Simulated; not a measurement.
Run report: Al3Ru4, geometry relaxation (part 3 of 3)

The same run, continued: Al3Ru4 (slab, 28 atoms in the cell); DFT PBE+D3(BJ), scalar-relativistic, plane waves, PAW, no spin polarisation; cutoff 420 eV, 5×5×1 k-mesh, Gaussian smearing of 0.1 eV. The structure derives from an entry of the Crystallography Open Database. The input holds or restrains some coordinates. It belongs to a series of runs on one base structure; here: clean slab, lower half held.

## Output, continued
```
  k-point 5: bands = ["-67.4208", "-67.4156", "-67.4156", "-67.4105", "-67.3980", "-67.3929", "-67.3929", "-67.3877", "-67.2952", "-67.2912", "-67.2903", "-67.2903", "-67.2863", "-67.2863", "-67.2854", "-67.2813", "-37.5827", "-37.5748", "-37.5748", "-37.5672", "-37.5000", "-37.5000", "-37.4944", "-37.4903", "-37.4777", "-37.4777", "-37.4721", "-37.4700", "-37.4686", "-37.4628", "-37.4628", "-37.4559", "-37.4345", "-37.4304", "-37.4256", "-37.4256", "-37.4126", "-37.4092", "-37.4042", "-37.4042",
      "-37.3550", "-37.3550", "-37.3547", "-37.3547", "-37.3499", "-37.3496", "-37.3470", "-37.3466", "-37.3173", "-37.3110", "-37.3110", "-37.3055", "-37.3047", "-37.2993", "-37.2993", "-37.2932", "-37.2932", "-37.2924", "-37.2907", "-37.2898", "-37.2859", "-37.2859", "-37.2850", "-37.2850", "-3.5778", "-2.8148", "-2.8148", "-2.7251", "-2.2117", "-2.1054", "-2.1054", "-1.6625", "-1.6115", "-1.4005", "-1.4005", "-1.0874", "0.4896", "0.6826", "0.8141", "0.8235",
      "0.9381", "0.9381", "0.9553", "0.9553", "1.0840", "1.0840", "1.1153", "1.2305", "1.2607", "1.2607", "1.3605", "1.4704", "1.5514", "1.5514", "1.5677", "1.7299", "1.7518", "1.7694", "1.8462", "2.0112", "2.0112", "2.0278", "2.1275", "2.1275", "2.6197", "2.6251", "2.6950", "2.6950", "2.7236", "2.7236", "2.8029", "2.8367", "2.9366", "3.0209", "3.0209", "3.0855", "3.1291", "3.1291", "3.1450", "3.2396",
      "3.2396", "3.3401", "3.3486", "3.3486", "3.3486", "3.4065", "3.4351", "3.4351", "3.4828", "3.5056", "3.5151", "3.5151", "3.5397", "3.5813", "3.7202", "3.7318", "3.7445", "3.7445", "3.8180", "3.8781", "3.9172", "3.9172", "3.9229", "3.9340", "3.9661", "3.9920", "4.0163", "4.0163", "4.0178", "4.0800", "4.0800", "4.1713", "4.1713", "4.1794", "4.2397", "4.3445", "5.7413", "6.0273", "6.0273", "6.1926",
      "6.3866", "6.8826", "6.8826", "7.8143", "8.0392", "8.1167", "8.1167", "8.2768", "8.5595", "8.5595", "9.3080", "9.4158", "9.4222", "9.6572", "9.6666", "9.6666"]
--- Relaxed structure (4 steps of the walk, 4 accepted, 0 SCFs on fresh bases) ---
  F+E_penalty+E_count = -100520.66071910 eV   max|allowed force component| = 3.794e-3 eV/Å
  atoms:
    - { symbol: Ru, position: [0.24999999999999997, 0.24999999999999997, 0.3279224535] }
    - { symbol: Ru, position: [0.24999999999999997, 0.75, 0.3279224535] }
    - { symbol: Ru, position: [0.75, 0.24999999999999997, 0.3279224535] }
    - { symbol: Ru, position: [0.75, 0.75, 0.3279224535] }
    - { symbol: Al, position: [0.0, 0.0, 0.3852816357] }
    - { symbol: Al, position: [0.0, 0.49999999999999994, 0.3852816357] }
    - { symbol: Al, position: [0.49999999999999994, 0.0, 0.3852816357] }
    - { symbol: Al, position: [0.49999999999999994, 0.49999999999999994, 0.3852816357] }
    - { symbol: Ru, position: [0.24999999999999997, 0.24999999999999997, 0.4426408178] }
    - { symbol: Ru, position: [0.24999999999999997, 0.75, 0.4426408178] }
    - { symbol: Ru, position: [0.75, 0.24999999999999997, 0.4426408178] }
    - { symbol: Ru, position: [0.75, 0.75, 0.4426408178] }
    - { symbol: Al, position: [-5.842818432436196e-19, 2.5097558501637574e-34, 0.49931001912344836] }
    - { symbol: Al, position: [-5.842818432436196e-19, 0.49999999999999994, 0.49931001912344836] }
    - { symbol: Al, position: [0.49999999999999994, 1.1334381258804067e-34, 0.49931001912344836] }
    - { symbol: Al, position: [0.49999999999999994, 0.49999999999999994, 0.49931001912344836] }
    - { symbol: Ru, position: [0.24999999999999997, 0.24999999999999997, 0.556197268493824] }
    - { symbol: Ru, position: [0.24999999999999997, 0.75, 0.556197268493824] }
    - { symbol: Ru, position: [0.75, 0.24999999999999997, 0.556197268493824] }
    - { symbol: Ru, position: [0.75, 0.75, 0.556197268493824] }
    - { symbol: Al, position: [-1.2324336315450087e-18, -4.9861157555471104e-33, 0.613262978261193] }
    - { symbol: Al, position: [-1.2324336315450056e-18, 0.49999999999999994, 0.613262978261193] }
    - { symbol: Al, position: [0.49999999999999994, -9.900379629900016e-33, 0.613262978261193] }
    - { symbol: Al, position: [0.49999999999999994, 0.49999999999999994, 0.613262978261193] }
    - { symbol: Ru, position: [0.24999999999999997, 0.24999999999999997, 0.6683552823352127] }
    - { symbol: Ru, position: [0.24999999999999997, 0.75, 0.6683552823352127] }
    - { symbol: Ru, position: [0.75, 0.24999999999999997, 0.6683552823352127] }
    - { symbol: Ru, position: [0.75, 0.75, 0.6683552823352127] }
```

## Trajectory as extended XYZ (Å, eV, eV/Å), 4 frames, from step=1 to step=4
```
28
Lattice="5.9472 0.0000 0.0000 0.0000 5.9472 0.0000 0.0000 0.0000 25.9208" Properties=species:S:1:pos:R:3:forces:R:3 step=1 energy=-100520.59121
Ru    1.4868    1.4868    8.5000    0.0000   0.0000   0.4516
Ru    1.4868    4.4604    8.5000    0.0000   0.0000   0.4516
Ru    4.4604    1.4868    8.5000    0.0000   0.0000   0.4516
Ru    4.4604    4.4604    8.5000    0.0000   0.0000   0.4516
Al    0.0000    0.0000    9.9868    0.0000   0.0000  -0.2168
Al    0.0000    2.9736    9.9868    0.0000   0.0000  -0.2168
Al    2.9736    0.0000    9.9868    0.0000   0.0000  -0.2168
Al    2.9736    2.9736    9.9868    0.0000   0.0000  -0.2168
Ru    1.4868    1.4868   11.4736    0.0000   0.0000  -0.0451
Ru    1.4868    4.4604   11.4736    0.0000   0.0000  -0.0451
Ru    4.4604    1.4868   11.4736    0.0000   0.0000  -0.0451
Ru    4.4604    4.4604   11.4736    0.0000   0.0000  -0.0451
Al    0.0000    0.0000   12.9604    0.0000   0.0000   0.0000
Al    0.0000    2.9736   12.9604    0.0000   0.0000   0.0000
Al    2.9736    0.0000   12.9604    0.0000   0.0000   0.0000
Al    2.9736    2.9736   12.9604    0.0000   0.0000   0.0000
Ru    1.4868    1.4868   14.4472    0.0000   0.0000   0.0451
Ru    1.4868    4.4604   14.4472    0.0000   0.0000   0.0451
Ru    4.4604    1.4868   14.4472    0.0000   0.0000   0.0451
Ru    4.4604    4.4604   14.4472    0.0000   0.0000   0.0451
Al    0.0000    0.0000   15.9340    0.0000   0.0000   0.2168
Al    0.0000    2.9736   15.9340    0.0000   0.0000   0.2168
Al    2.9736    0.0000   15.9340    0.0000   0.0000   0.2168
Al    2.9736    2.9736   15.9340    0.0000   0.0000   0.2168
Ru    1.4868    1.4868   17.4208    0.0000   0.0000  -0.4516
Ru    1.4868    4.4604   17.4208    0.0000   0.0000  -0.4516
Ru    4.4604    1.4868   17.4208    0.0000   0.0000  -0.4516
Ru    4.4604    4.4604   17.4208    0.0000   0.0000  -0.4516
28
Lattice="5.9472 0.0000 0.0000 0.0000 5.9472 0.0000 0.0000 0.0000 25.9208" Properties=species:S:1:pos:R:3:forces:R:3 step=2 energy=-100520.65390
Ru    1.4868    1.4868    8.5000    0.0000   0.0000   0.4163
Ru    1.4868    4.4604    8.5000    0.0000   0.0000   0.4163
Ru    4.4604    1.4868    8.5000    0.0000   0.0000   0.4163
Ru    4.4604    4.4604    8.5000    0.0000   0.0000   0.4163
Al    0.0000    0.0000    9.9868    0.0000   0.0000  -0.2509
Al    0.0000    2.9736    9.9868    0.0000   0.0000  -0.2509
Al    2.9736    0.0000    9.9868    0.0000   0.0000  -0.2509
Al    2.9736    2.9736    9.9868    0.0000   0.0000  -0.2509
Ru    1.4868    1.4868   11.4736    0.0000   0.0000  -0.2224
Ru    1.4868    4.4604   11.4736    0.0000   0.0000  -0.2224
Ru    4.4604    1.4868   11.4736    0.0000   0.0000  -0.2224
Ru    4.4604    4.4604   11.4736    0.0000   0.0000  -0.2224
Al    0.0000    0.0000   12.9396    0.0000   0.0000  -0.0442
Al    0.0000    2.9736   12.9396    0.0000   0.0000  -0.0442
Al    2.9736    0.0000   12.9396    0.0000   0.0000  -0.0442
Al    2.9736    2.9736   12.9396    0.0000   0.0000  -0.0442
Ru    1.4868    1.4868   14.4069    0.0000   0.0000  -0.0460
Ru    1.4868    4.4604   14.4069    0.0000   0.0000  -0.0460
Ru    4.4604    1.4868   14.4069    0.0000   0.0000  -0.0460
Ru    4.4604    4.4604   14.4069    0.0000   0.0000  -0.0460
Al    0.0000    0.0000   15.8697    0.0000   0.0000   0.0793
Al    0.0000    2.9736   15.8697    0.0000   0.0000   0.0793
Al    2.9736    0.0000   15.8697    0.0000   0.0000   0.0793
Al    2.9736    2.9736   15.8697    0.0000   0.0000   0.0793
Ru    1.4868    1.4868   17.2957    0.0000   0.0000   0.0683
Ru    1.4868    4.4604   17.2957    0.0000   0.0000   0.0683
Ru    4.4604    1.4868   17.2957    0.0000   0.0000   0.0683
Ru    4.4604    4.4604   17.2957    0.0000   0.0000   0.0683
28
Lattice="5.9472 0.0000 0.0000 0.0000 5.9472 0.0000 0.0000 0.0000 25.9208" Properties=species:S:1:pos:R:3:forces:R:3 step=3 energy=-100520.66032
Ru    1.4868    1.4868    8.5000    0.0000   0.0000   0.4240
Ru    1.4868    4.4604    8.5000    0.0000   0.0000   0.4240
Ru    4.4604    1.4868    8.5000    0.0000   0.0000   0.4240
Ru    4.4604    4.4604    8.5000    0.0000   0.0000   0.4240
Al    0.0000    0.0000    9.9868    0.0000   0.0000  -0.2418
Al    0.0000    2.9736    9.9868    0.0000   0.0000  -0.2418
Al    2.9736    0.0000    9.9868    0.0000   0.0000  -0.2418
Al    2.9736    2.9736    9.9868    0.0000   0.0000  -0.2418
Ru    1.4868    1.4868   11.4736    0.0000   0.0000  -0.1778
Ru    1.4868    4.4604   11.4736    0.0000   0.0000  -0.1778
Ru    4.4604    1.4868   11.4736    0.0000   0.0000  -0.1778
Ru    4.4604    4.4604   11.4736    0.0000   0.0000  -0.1778
Al    0.0000    0.0000   12.9436    0.0000   0.0000  -0.0120
Al    0.0000    2.9736   12.9436    0.0000   0.0000  -0.0120
Al    2.9736    0.0000   12.9436    0.0000   0.0000  -0.0120
Al    2.9736    2.9736   12.9436    0.0000   0.0000  -0.0120
Ru    1.4868    1.4868   14.4179    0.0000   0.0000  -0.0210
Ru    1.4868    4.4604   14.4179    0.0000   0.0000  -0.0210
Ru    4.4604    1.4868   14.4179    0.0000   0.0000  -0.0210
Ru    4.4604    4.4604   14.4179    0.0000   0.0000  -0.0210
Al    0.0000    0.0000   15.8918    0.0000   0.0000   0.0422
Al    0.0000    2.9736   15.8918    0.0000   0.0000   0.0422
Al    2.9736    0.0000   15.8918    0.0000   0.0000   0.0422
Al    2.9736    2.9736   15.8918    0.0000   0.0000   0.0422
Ru    1.4868    1.4868   17.3235    0.0000   0.0000  -0.0135
Ru    1.4868    4.4604   17.3235    0.0000   0.0000  -0.0135
Ru    4.4604    1.4868   17.3235    0.0000   0.0000  -0.0135
Ru    4.4604    4.4604   17.3235    0.0000   0.0000  -0.0135
28
Lattice="5.9472 0.0000 0.0000 0.0000 5.9472 0.0000 0.0000 0.0000 25.9208" Properties=species:S:1:pos:R:3:forces:R:3 step=4 energy=-100520.66072
Ru    1.4868    1.4868    8.5000    0.0000   0.0000   0.4240
Ru    1.4868    4.4604    8.5000    0.0000   0.0000   0.4240
Ru    4.4604    1.4868    8.5000    0.0000   0.0000   0.4240
Ru    4.4604    4.4604    8.5000    0.0000   0.0000   0.4240
Al    0.0000    0.0000    9.9868    0.0000   0.0000  -0.2420
Al    0.0000    2.9736    9.9868    0.0000   0.0000  -0.2420
Al    2.9736    0.0000    9.9868    0.0000   0.0000  -0.2420
Al    2.9736    2.9736    9.9868    0.0000   0.0000  -0.2420
Ru    1.4868    1.4868   11.4736    0.0000   0.0000  -0.1841
Ru    1.4868    4.4604   11.4736    0.0000   0.0000  -0.1841
Ru    4.4604    1.4868   11.4736    0.0000   0.0000  -0.1841
Ru    4.4604    4.4604   11.4736    0.0000   0.0000  -0.1841
Al    0.0000    0.0000   12.9425    0.0000   0.0000  -0.0002
Al    0.0000    2.9736   12.9425    0.0000   0.0000  -0.0002
Al    2.9736    0.0000   12.9425    0.0000   0.0000  -0.0002
Al    2.9736    2.9736   12.9425    0.0000   0.0000  -0.0002
Ru    1.4868    1.4868   14.4171    0.0000   0.0000   0.0038
Ru    1.4868    4.4604   14.4171    0.0000   0.0000   0.0038
Ru    4.4604    1.4868   14.4171    0.0000   0.0000   0.0038
Ru    4.4604    4.4604   14.4171    0.0000   0.0000   0.0038
Al    0.0000    0.0000   15.8962    0.0000   0.0000  -0.0012
Al    0.0000    2.9736   15.8962    0.0000   0.0000  -0.0012
Al    2.9736    0.0000   15.8962    0.0000   0.0000  -0.0012
Al    2.9736    2.9736   15.8962    0.0000   0.0000  -0.0012
Ru    1.4868    1.4868   17.3243    0.0000   0.0000  -0.0002
Ru    1.4868    4.4604   17.3243    0.0000   0.0000  -0.0002
Ru    4.4604    1.4868   17.3243    0.0000   0.0000  -0.0002
Ru    4.4604    4.4604   17.3243    0.0000   0.0000  -0.0002
```

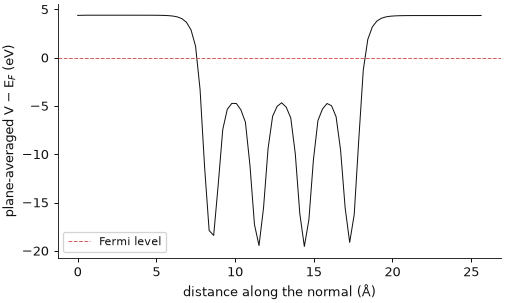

Plane average of the electrostatic potential energy of an electron across the cell, from the Fermi level. The vacuum level lies 4.36 eV above the Fermi level on the upper side and 4.40 eV on the lower.

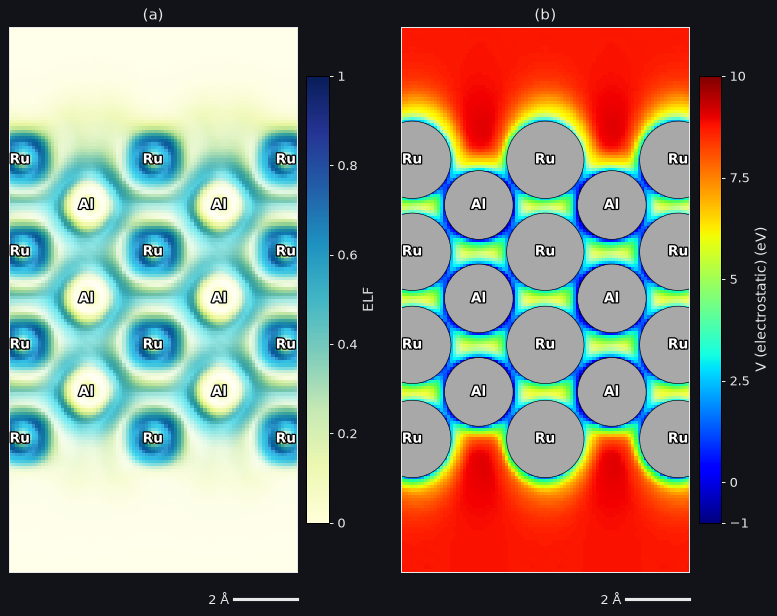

(a) ELF; (b) electrostatic potential energy of an electron on the (110) plane of the calculation cell, a cut from vacuum to vacuum. Grey discs, where drawn, cover atomic cores. The section cuts through Ru and Al sites. Al–Ru (2.56 Å): the ELF is about 0.35 at the midpoint; no localised pair between them. Ru–Ru (2.91 Å): the ELF is about 0.35 at the midpoint; no localised pair between them. Ru–Ru (2.97 Å): the ELF is about 0.35 at the midpoint; no localised pair between them. The strong features right at Ru lie inside the PAW spheres (semicore, d or f shells) and say nothing about bonding. The fields are those of the smooth PAW valence density.

## Results in brief

```csv
quantity,value
outcome,converged under the restraints of the input
electrons treated,292
free energy,−100520.6607 eV
"work function, top face",4.36 eV
"work function, bottom face",4.40 eV
Fermi energy,4.456 eV
gap on the k-point mesh,none (metallic)
final volume,916.79 Å³
work function (upper face),4.36 eV
"largest force (length of the vector) at the end, held atoms and coordinates included",0.424 eV/Å
wall time,2.1 min (CPU time 8.3 min)
peak memory,3.3 GiB
```

## Notes

The program warns: the exchange-correlation potential is rough where the density is thin.

Hardware used: 4 threads of AMD EPYC 7R43 (Zen 3). The host was shared, and the program was a development build.
